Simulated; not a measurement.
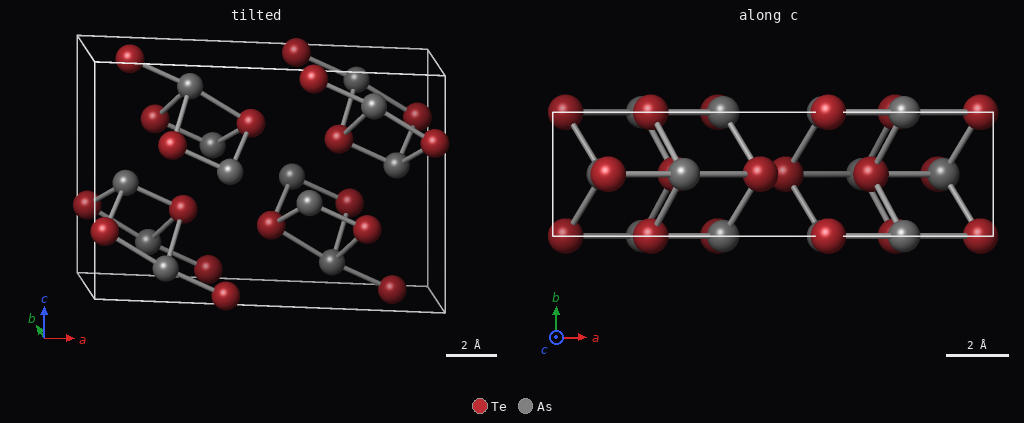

Shown here is a ball-and-stick view of the crystal, taken slightly off an axis and along the c axis. The conventional unit cell is drawn as a box.

Lattice: a = 14.357 Å, b = 4.020 Å, c = 9.899 Å, α = 90.00°, β = 95.11°, γ = 90.00°.

Q: Read off the composition.

A: Te$_{3}$As$_{2}$. The cell holds 12 Te, 8 As, counting shared atoms by their share.

Q: State the lattice type.

A: Base-centred monoclinic.

Q: Identify the space group.

A: C2/m (No. 12), with Te on 4i, Te on 4i, Te on 4i, As on 4i and As on 4i.

It derives from a structure as deposited in the Crystallography Open Database. Earlier steps of the study, as a rule a relaxation of our own, may have changed the cell and positions, so they can lie some per cent off the listed ones. The program was used for an electronic-structure calculation on it.

Time and hardware: a run of the r2SCAN single point behind this (10 atoms in its input) needed 47 s (wall time) on 2 threads of Arm Neoverse V1, with a peak memory of 2 GiB. The host was shared, and the program was a development build.
